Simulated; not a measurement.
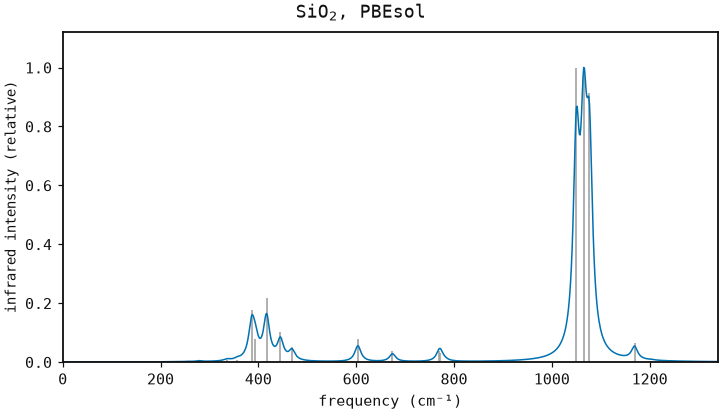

Computed with an electronic-structure code: perturbation theory at the zone centre of a relaxed insulator, optical modes (intensities summed over a level), dielectric tensors and Born charges, a negative frequency is imaginary, spin-unpolarised plane waves. Level: PBEsol.

- periodic directions: 3
- potentials: PAW
- wave cutoff: 420 eV
- k mesh: 4×4×4

Structure:
```xyz
12
Lattice="-4.9347 4.2896 2.5629 4.9347 -4.2896 2.5629 4.9347 4.2896 -2.5629" Properties=species:S:1:pos:R:3 pbc="T T T"
Si    0.9091    3.0005    2.5646
Si    4.0255    1.2891    0.0018
Si    4.0255    3.0005    2.5646
Si    0.9091    1.2891    0.0018
O     0.5756    1.8311    3.6381
O     0.0000    0.0000    0.3164
O     0.5756    2.4585    1.0753
O     4.3591    2.4585    1.0753
O     2.4673    0.8539    0.1202
O     2.4673    3.4357    2.6831
O     4.9347    0.0000    0.3164
O    -0.5756    6.1207    1.0753
```

Figure. Infrared spectrum of the zone-centre phonons for SiO₂, space group Ima2 (No. 46). Lines are broadened by Lorentzians of 15 cm⁻¹ full width; the spectrum is scaled to its strongest line. These are zero-field (TO) frequencies; inactive modes don't show.

The strongest infrared line is at 1050.2 cm⁻¹, followed by 1065.3 (99 % of it), 1076.9 (91 % of it) and 416.8 (22 % of it).

Caveats: empty bands loosely converged; reference bands not vouched for.

The PBEsol phonon run behind this took 36 s (wall time) on one NVIDIA H100 GPU, with 2 threads of AMD EPYC 7R13 (Zen 3). The host was shared, and the program was a development build.
